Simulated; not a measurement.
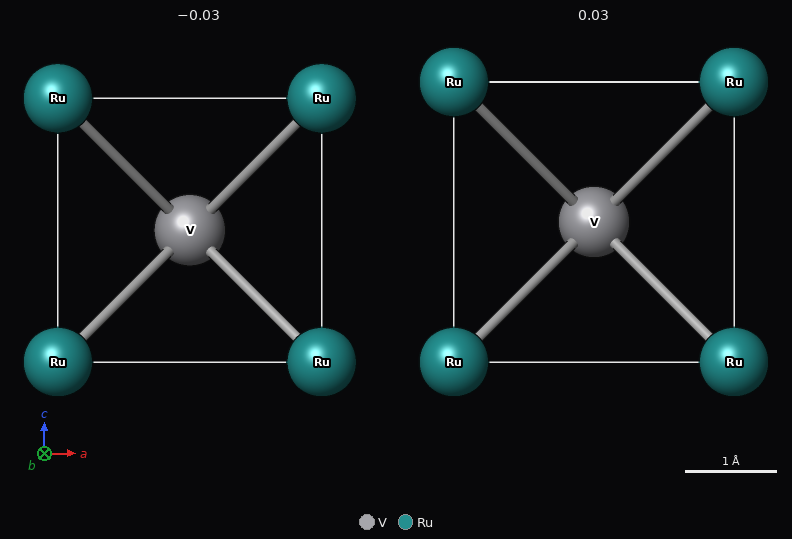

Solid VRu (set up in Pm-3m), under equal strain along all axes (cell held, atoms fixed by symmetry), with energies (extrapolated to zero smearing) counted from the relaxed crystal, which is the row at zero. The picture shows the first and the last member. A ball-and-stick model of the cell of the calculation, seen along the b axis.

Computed with an electronic-structure code: DFT PBE, scalar-relativistic, plane waves, PAW. Set-up: plane-wave cutoff 420 eV; k-point mesh 14 × 14 × 14; occupations gaussian; smearing width 0.1 eV; no spin polarisation.

```tsv
strain	energy (meV/atom)	a (Å)
−0.03	94.59	2.915
−0.02	?	?
−0.01	9.59	2.975
0.0	0.00	3.005
0.01	9.51	3.035
0.02	36.20	3.065
0.03	78.31	3.095
```

> One row is withheld. What does the calculation give there?

A parabola through three neighbouring rows (−0.03, −0.01, 0.0) gives, with Lagrange weights, (0.3333)(94.59) + (1.0000)(9.59) + (−0.3333)(0.00) = 41.12 meV/atom. The calculation gives 40.36 meV/atom (a = 2.945 Å). The estimate is 0.76 meV/atom too high. From the first member to the last: Ru–Ru 2.915 → 3.095 Å, V–V 2.915 → 3.095 Å, Ru–V 2.524 → 2.680 Å.

The whole series:

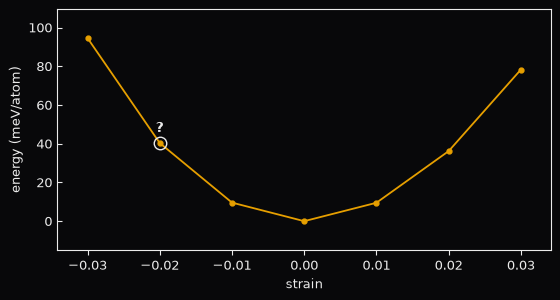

Timing: 7 of the runs behind this (PBE single point; inputs of 2 atoms) took 1.5 to 3.2 s of wall time each (median 1.7 s), on one thread (processor not recorded). The program was a development build.
